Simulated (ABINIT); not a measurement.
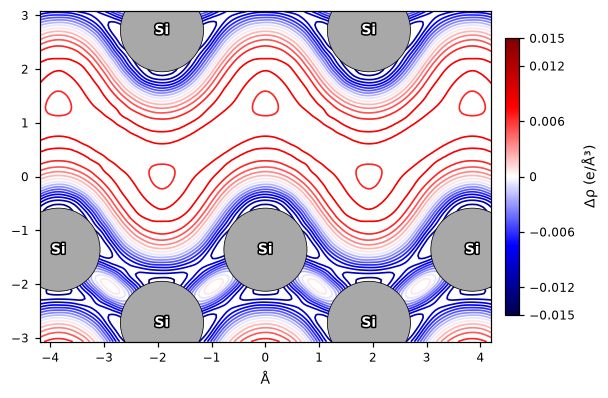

Si. Difference of the valence pseudo-densities of two functionals at the same geometry, on the (101̄) plane of the calculation cell: BLYP less HLE16.

Both computed with ABINIT (plane waves, pseudopotentials), on the same k-point mesh. Grey discs cover the atomic cores.

**Where does the change of functional move the electrons?**

Against HLE16, BLYP gives less density around Si (−0.010 e/Å³ on average at 0.9 Å from the nucleus) and more density in the space between the atoms (+0.006 e/Å³ on average).

Wall-clock times with 2 atoms in the input: HLE16 band structure, 18 s; BLYP band structure, 19 s. They ran on one thread of Arm Neoverse V2. This isn't a like-for-like benchmark. The hosts were shared with other jobs.
